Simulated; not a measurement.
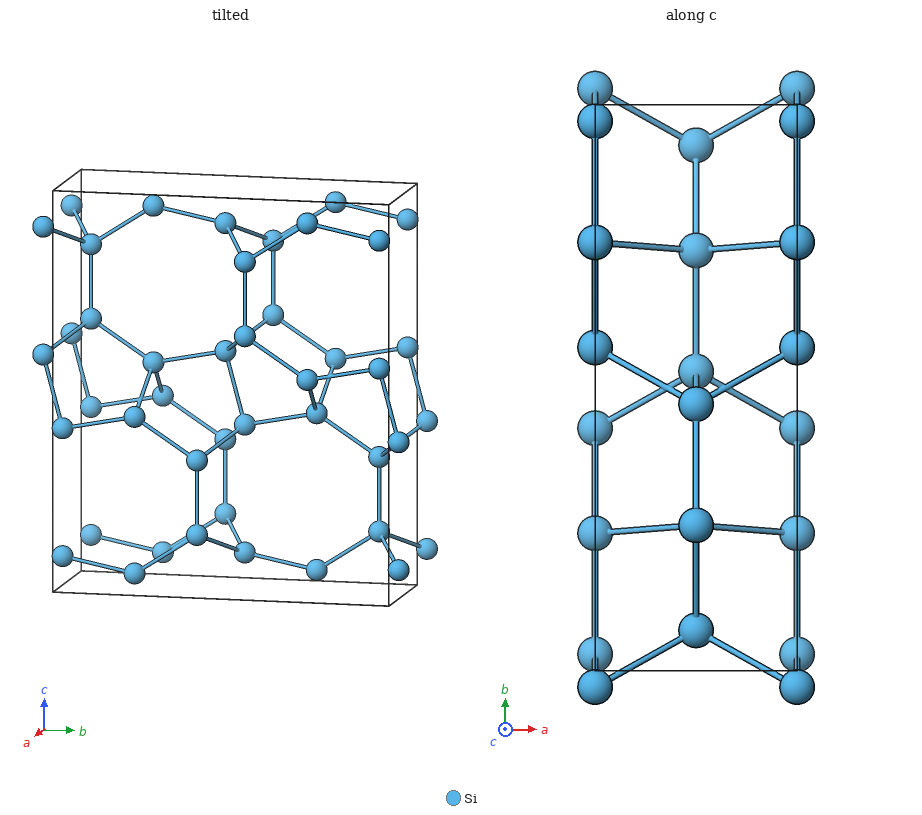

Crystal structure, ball-and-stick style, seen slightly off an axis and along the c axis. The conventional unit cell is drawn as a box.

Cell parameters: a = 3.80 Å, b = 10.64 Å, c = 12.57 Å, α = 90.00°, β = 90.00°, γ = 90.00°.

How many atoms belong to the cell?

24 (silicon), counting shared atoms by their share.

Lattice type?

Base-centred orthorhombic.

What does the coordination shell of Si look like?

Four Si at about 2.3 Å.

What is the topology of the bonding, in broad terms?

The bonds build a three-dimensional framework.

The model was built from a structure listed in the Materials Project. Earlier steps of the study, as a rule a relaxation of our own, may have changed the cell and positions, so they can lie some per cent off the listed ones. It was the input of a calculation with the program.

The LDA single point behind this (12 atoms in its input) took 26 s of wall time on 2 threads of Intel Xeon at 2.5 GHz (Skylake/Cascade Lake), with a peak memory of 0.66 GiB. The host was shared with other jobs. The program was a development build.
